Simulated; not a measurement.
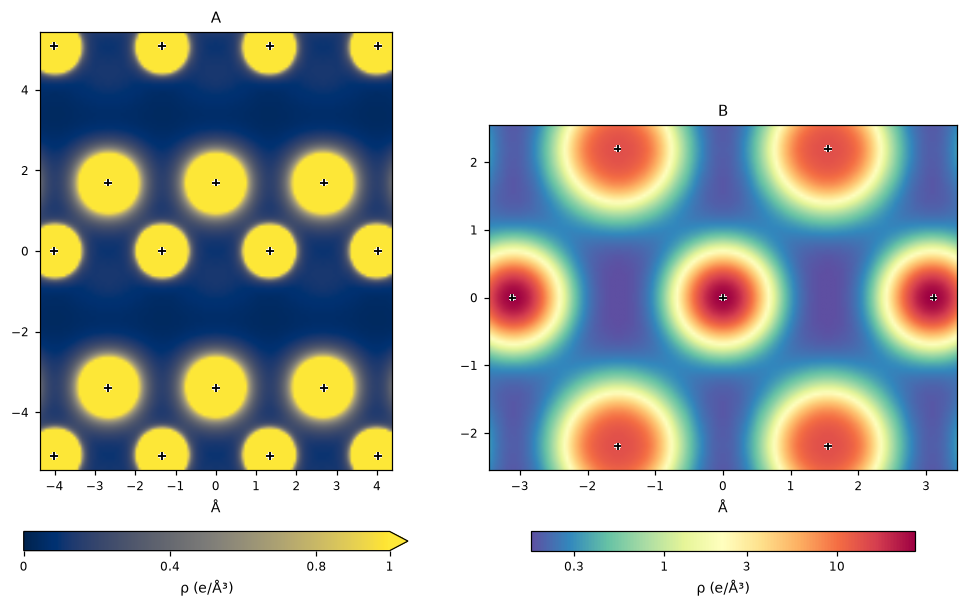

The valence charge density (pseudo) of 2 systems, each on a plane through atoms (crosses mark nuclei in the plane).

Computed with an electronic-structure code, DFT PBE, scalar-relativistic, plane waves, PAW.

System 1: MgO, the (110) plane of the conventional cell. Space group P-6m2; a cell that goes back to a database of computed crystals (as listed there, or changed since), not necessarily the ambient phase.

```cif
data_structure
_symmetry_space_group_name_H-M 'P 1'
_symmetry_Int_Tables_number 1
_cell_length_a 2.9377
_cell_length_b 2.9377
_cell_length_c 2.6798
_cell_angle_alpha 90.000
_cell_angle_beta 90.000
_cell_angle_gamma 120.000
_cell_volume 20.03
loop_
_atom_site_label
_atom_site_type_symbol
_atom_site_fract_x
_atom_site_fract_y
_atom_site_fract_z
_atom_site_occupancy
Mg1 Mg 0.00000 0.00000 0.00000 1
O1 O 0.33333 0.66667 0.50000 1
```

System 2: MnPd, the (011̄) plane of the conventional cell. Space group Pm-3m; a cell that goes back to a database of computed crystals (as listed there, or changed since), not necessarily the ambient phase; computed pressure about −18 GPa in this cell; computed without spin polarisation.

> Which map belongs to which system?

Panel A is system 1, MgO: the plane holds Mg and O. Mg–O (2.16 Å): ρ at the midpoint is about 0.31 e/Å³. Panel B is system 2, MnPd: the plane holds Mn and Pd. Mn–Pd (2.69 Å): ρ at the midpoint is about 0.29 e/Å³.

Wall-clock times with 2 atoms in the input: PBE single point, 1.6 s on one thread of AMD EPYC 9B45 (Zen 5); PBE cell relaxation, 7.5 s on one thread of Intel Xeon Platinum 8488C (Sapphire Rapids). Launch command: `dft run input.yaml --threads 1 --pin off --max-ram 2560MiB --backend cpu --events-out ev --progress --plain --runs-dir out`. The times give a sense of scale, and aren't a controlled comparison. The hosts were shared, and the program was a development build.
